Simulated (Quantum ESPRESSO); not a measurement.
## A series of single points on MoS2

System: MoS2 (3 atoms in the cell).
Method: Kohn-Sham DFT of a periodic cell, r2SCAN, SG15 PBE 1.2, no spin polarisation (Quantum ESPRESSO 7.5).

The 7 runs differ only in the geometry, by an even scaling of the cell at fixed fractional positions. The structure derives from an entry of the Crystallography Open Database.

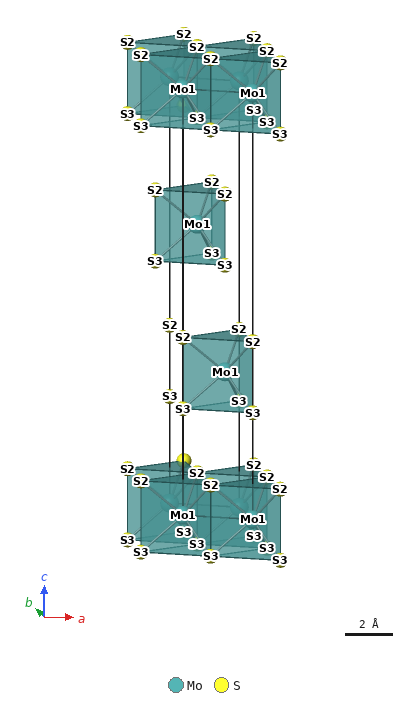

Figure 1. The structure of run 4 (polyhedral view of the cell 3 times as large as that of the calculation, set on its symmetry axes, seen slightly off an axis; polyhedra are completed across the faces of the cell; atoms are numbered from 1 in the order of the input). An atom can appear more than once, as a periodic image.

**Input of run 4**
```
&CONTROL
  calculation = 'scf'
  prefix = 'pwscf'
  outdir = './tmp'
  pseudo_dir = './pseudo'
  tstress = .true.
  disk_io = 'nowf'
/
&SYSTEM
  ibrav = 0
  nat = 3
  ntyp = 2
  ecutwfc = 70
  nbnd = 20
  input_dft = 'r2scan'
  occupations = 'smearing'
  smearing = 'fd'
  degauss = 0.00367493
  nosym = .true.
  nr1 = 72
  nr2 = 72
  nr3 = 72
/
&ELECTRONS
  conv_thr = 1d-08
  electron_maxstep = 120
  mixing_beta = 0.5
/
ATOMIC_SPECIES
Mo    95.9500 Mo_ONCV_PBE-1.2.upf
S     32.0600 S_ONCV_PBE-1.2.upf
CELL_PARAMETERS angstrom
   1.5800000000    0.9122134253    6.1500000000
  -1.5800000000    0.9122134253    6.1500000000
   0.0000000000   -1.8244268506    6.1500000000
ATOMIC_POSITIONS crystal
Mo     0.0000000000    0.0000000000    0.0000000000
S      0.4170000000    0.4170000000    0.4170000000
S      0.2500000000    0.2500000000    0.2500000000
K_POINTS automatic
4 4 4 0 0 0
```

Command:
```bash
OMP_NUM_THREADS=1 mpirun -n 4 pw.x -nk 2 -in pw.in > pw.out
```

Run 3 differs from it as follows:
```diff
-   1.5800000000    0.9122134253    6.1500000000
-  -1.5800000000    0.9122134253    6.1500000000
-   0.0000000000   -1.8244268506    6.1500000000
+   1.5693956536    0.9060910031    6.1087235885
+  -1.5693956536    0.9060910031    6.1087235885
+   0.0000000000   -1.8121820061    6.1087235885
```

**Results, with one run withheld**

```csv
run,volume per atom (Å³),"free energy per atom, from the lowest run given (meV)",pressure (GPa),gap on the mesh (eV)
1,16.664,66.22,15.39,1.32
2,17.019,36.87,11.06,1.32
3,17.373,?,?,?
4,17.728,4.62,3.64,1.32
5,18.083,0.00,0.47,1.32
6,18.437,2.03,−2.39,1.31
7,18.792,10.06,−4.95,1.30
```

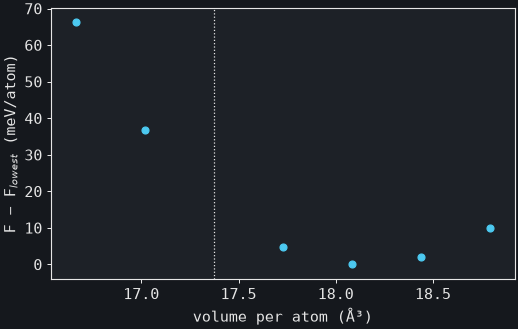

Figure 2. Free energy per atom of the runs given; the dotted line marks run 3.

Fit the runs given and predict run 3.

A cubic polynomial in V^(−2/3) (the Birch–Murnaghan form), fitted to the 6 runs given, misses them by at most 0.01 meV per atom. With x = V^(−2/3) − 0.14690 Å⁻², it reads F = 3.9007 + 3844.1 x + 9.2336e+05 x² + 9.2576e+05 x³ (meV per atom). At run 3 it gives 16.67 meV per atom, and the run itself gives 16.63. The slope of the fit gives a pressure −dF/dV of 7.22 GPa there, and the run prints 7.15 GPa. The two needn't agree exactly: the fit is approximate, and the printed stress is taken on a finite basis. The fit has its minimum at 18.147 Å³ per atom, where V d²F/dV² gives 151 GPa. Cell shape and fractional positions are held, so this is the stiffness under even scaling; the relaxed bulk modulus wasn't computed and can be far lower in a crystal of layers, chains or molecules like this one.

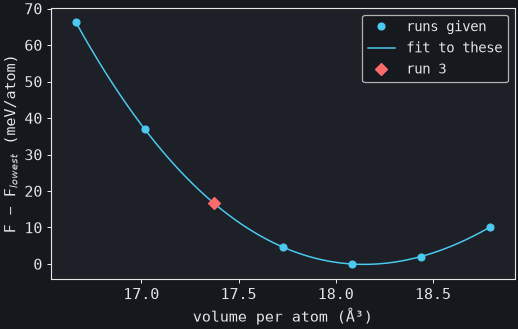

Figure 3. The fit and the withheld run.

**Some lines of the output (run 3)**
```
[...]
     total energy              =    -178.20510333 Ry
     total energy              =    -178.27021851 Ry
     total energy              =    -178.23056172 Ry
     total energy              =    -178.28528384 Ry
     total energy              =    -178.29091865 Ry
     total energy              =    -178.29100864 Ry
     total energy              =    -178.29101819 Ry
     total energy              =    -178.29102274 Ry
     total energy              =    -178.29102297 Ry
     the Fermi energy is    12.0354 ev
!    total energy              =    -178.29102299 Ry
     The total energy is F=E-TS. E is the sum of the following terms:
     Computing stress (Cartesian axis) and pressure
          total   stress  (Ry/bohr**3)                   (kbar)     P=       71.55
```

Notes: Further notes kept with the run: potentials made for another functional. Points of doubt noted for this run: coarse mesh; potentials made for another functional.

Cost: 7 timed runs behind this (r2SCAN single point; inputs of 3 atoms) needed 5.5 to 6.3 min of wall time each (median 5.9 min), on 4 MPI ranks of Arm Neoverse N1. The hosts were shared with other jobs.
